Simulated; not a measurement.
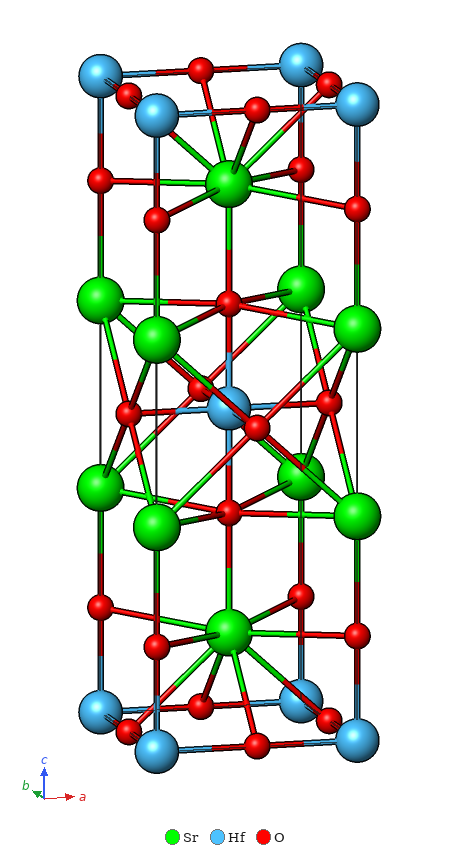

The crystal in a ball-and-stick representation, seen slightly off an axis. The wireframe shows the conventional unit cell.

Sr$_{2}$HfO$_{4}$, K₂NiF₄ type, space group I4/mmm (No. 139), a = 4.090 Å, b = 4.090 Å, c = 12.745 Å, α = 90.00°, β = 90.00°, γ = 90.00°. The structure comes from a structure listed in the Materials Project. Earlier steps of the study, as a rule a relaxation of our own, may have changed the cell and positions, so they can lie some per cent off the listed ones. The program was used for an electronic-structure calculation on it.

This one geometry was computed with an electronic-structure code (DFT, plane waves, PAW) at five levels of theory: HSE06, PBE with spin-orbit coupling, PBE, PBE0 and r2SCAN. It was relaxed beforehand with r2SCAN.

Which level gives the highest pressure at this volume, and what does that say about its equilibrium volume?

Highest: PBE with spin-orbit coupling (3.0 GPa) and PBE (3.1 GPa), which points to the largest equilibrium volume. Lowest, with the smallest volume: HSE06 (0.0 GPa), PBE0 (0.0 GPa) and r2SCAN (0.0 GPa). Levels within 0.5 GPa of each other can't be told apart.

How does the band gap change with the level of theory?

PBE with spin-orbit coupling: a gap of 3.73 eV, indirect; PBE: a gap of 3.74 eV, indirect; r2SCAN: a gap of 4.28 eV, indirect; HSE06: a gap of 5.27 eV, indirect; PBE0: a gap of 6.02 eV, indirect.

Collect the results in a table.

| level | cutoff (eV) | k-mesh of the run's cell | gap (eV) | pressure (GPa) |
| --- | --- | --- | --- | --- |
| HSE06 | 420 | 6×6×6 | 5.27 | 0.0 |
| PBE with spin-orbit coupling | 420 | 8×8×8 | 3.73 | 3.0 |
| PBE | 420 | 8×8×8 | 3.74 | 3.1 |
| PBE0 | 420 | 6×6×6 | 6.02 | 0.0 |
| r2SCAN | 500 | 8×8×8 | 4.28 | 0.0 |

Gaps are taken on the k-mesh, the band path or extra points of each run.

Timing: 5 timed runs behind this (inputs of 7 atoms) took 3.2 s to 2.3 min of wall time each (median 14 s), on 4 threads of AMD EPYC 9R45 (Zen 5). For example: PBE band structure, 3.2 s; r2SCAN single point, 4 s; PBE0 single point, 2.3 min; HSE06 single point, 2.3 min. Launch command: `dft run input.yaml --threads 4 --pin off --max-ram 6451MiB --backend cpu --events-out ev --progress --plain --runs-dir out`. Each time covers all that its run computed. The hosts were shared, so the times are rough. The program was a development build.
